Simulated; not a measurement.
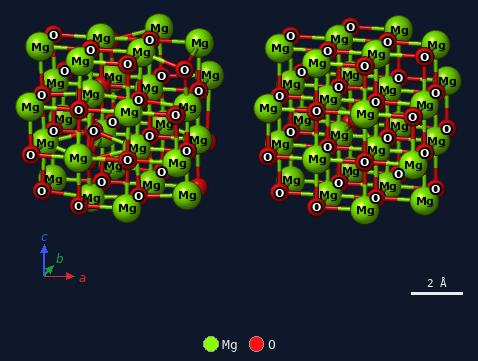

Two geometries of a defect cell of composition Mg₈O₉, drawn at one scale. One is the start of a relaxation, the other its converged end. A ball-and-stick model of the atoms within 5.0 Å of the atom that moves most (axes of the conventional cell (4 times the calculation's cell) (origin shifted)), seen slightly off an axis. Lengths and directions refer to the drawn axes.

These are results of DFT PBE-D3(BJ), scalar-relativistic, plane waves, PAW, not measurements. Settings: plane-wave cutoff 420 eV; k-point mesh 2 × 2 × 2; occupations fermi dirac; smearing width 0.05 eV; collinear spin; atoms relaxed in a fixed cell; force threshold 0.08 eV/Å; at most 25 steps.

Question: Which one is relaxed?

Answer: The left one is the relaxed one. It is an interstitial O in Fm-3m MgO. The run prepares the start of a later molecular dynamics calculation, from a guessed geometry. The atom that moves furthest is an O atom (1.11 Å along [−2 −1 −1]). By element the largest moves are O 1.11 Å, Mg 0.24 Å. The cell doesn't change. Near-neighbour distances that change, for instance: Mg–O 3.242 → 1.981 Å, Mg–O 1.687 → 2.828 Å, O–O 1.667 → 2.491 Å, O–O 1.718 → 2.494 Å. New near contacts form: Mg–O (3.24 → 1.98 Å), O–O (1.70 → 1.35 Å). Near contacts open: Mg–O (1.69 → 2.83 Å). Bond angles that change, for instance: O–Mg–O 125.9° → 85.2°, Mg–O–Mg 180.0° → 140.2°, O–Mg–O 124.6° → 85.2°. The energy falls by 8.400 eV per cell of the calculation in 14 accepted moves (16 points after the start). Largest force component: 6 eV/Å at the start, 0.049 eV/Å at the end. The line search rejected the trial step at point 11 of the run, counted from 0. 1 step only repeated the SCF at the same geometry. The program noted that the starting moments weren't kept.

Limits of the set-up: the program's low-accuracy preset was used; the periodic images lie only 5.5 Å apart, so the values are limited by the cell's size.

Cost: a run of the PBE-D3(BJ) relaxation behind this (17 atoms in its input) took 3.2 min of wall time on one thread of Arm Neoverse V1. Launch command: `dft run input.yaml --threads 1 --pin off --max-ram 3072MiB --backend cpu --events-out ev --progress --plain --runs-dir out`. The host was shared with other jobs. The program was a development build.
